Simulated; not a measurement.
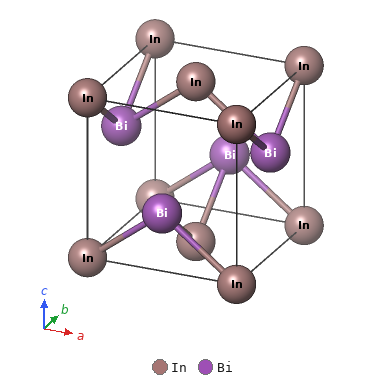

Structure drawing (ball-and-stick), viewed from a general direction. The edges of the conventional unit cell are marked.

Cell constants: a = 4.91 Å, b = 4.91 Å, c = 5.22 Å, α = 90.00°, β = 90.00°, γ = 90.00°.

A stick is drawn for Bi–In up to 3.77 Å (cut-off distances).

Determine the stoichiometry.

Answer. InBi. The cell holds 2 In, 2 Bi, counting shared atoms by their share.

What space-group symmetry does the structure have?

Answer. P4/nmm (No. 129), with In on 2a and Bi on 2c.

What kind of network do the bonds form?

Answer. The contacts within bonding distance build InBi layers parallel to (001).

The model was built from a structure listed in the Materials Project. Earlier steps of the study may have refined or changed the cell and positions. The program was used for an electronic-structure calculation on it.

Timing: the run behind this (4 atoms in its input) needed 3.2 min of wall time on one thread (processor not recorded). The program was a development build.
